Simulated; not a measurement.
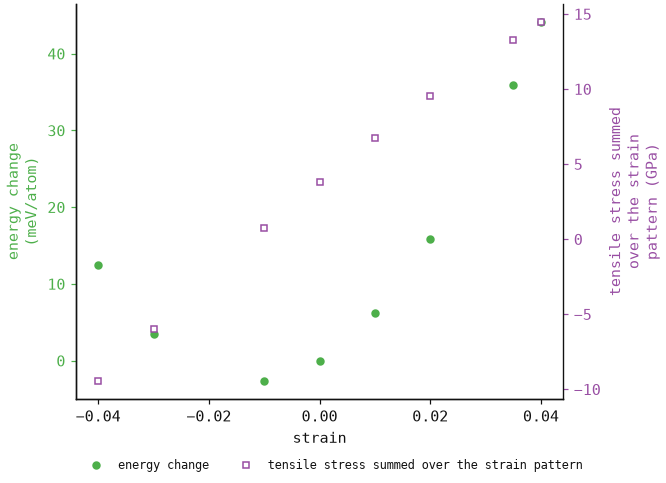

The plot gives the computed energy change and tensile stress summed over the strain pattern against strain for Ta, space group P6_3/mmc (No. 194).

Structure:
```yaml
crystal:
  lattice:
    - [2.90037, 0.00000, 0.00000]
    - [-1.45019, 2.51180, 0.00000]
    - [0.00000, 0.00000, 5.16627]
  atoms:
    - { symbol: Ta, position: [0.66667, 0.33333, 0.75000] }
    - { symbol: Ta, position: [0.33333, 0.66667, 0.25000] }
```

How it was computed, with an electronic-structure code: homogeneous strain of a crystal along one Voigt pattern with engineering shear, fractional coordinates fixed, by plane-wave density functional theory with PAW datasets, free energies less that of the undisturbed cell; scalar-relativistic. Level: r2SCAN, no spin polarisation.

- wave cutoff: 500 eV
- k mesh: 18×18×10
- occupations: Gaussian
- smearing width: 0.15 eV
- k shift: (0, 0, 0) (mesh steps)
- start: as given
- strain pattern: (0, 0, 1, 0, 0, 0) (xx yy zz yz xz xy with engineering shear)

The points at strain −0.020 and 0.030 are left out of the plot. What values does the calculation give there?

```json
{"strain": "-0.020", "energy change (meV/atom)": "-1.60", "tensile stress summed over the strain pattern (GPa)": "-2.6"}
{"strain": "0.030", "energy change (meV/atom)": "28.52", "tensile stress summed over the strain pattern (GPa)": "12.1"}
```

Note: reference crystal is not relaxed.

Timing: 10 of the runs behind this (r2SCAN single point; inputs of 2 atoms) needed 25 to 38 s of wall time each (median 26 s), on one thread of Intel Xeon at 2.5 GHz (Skylake/Cascade Lake). Launch command: `dft run input.yaml --threads 1 --pin off --max-ram 2560MiB --backend cpu --events-out ev --progress --plain --runs-dir out`. The hosts were shared, so the times are rough. The program was a development build.
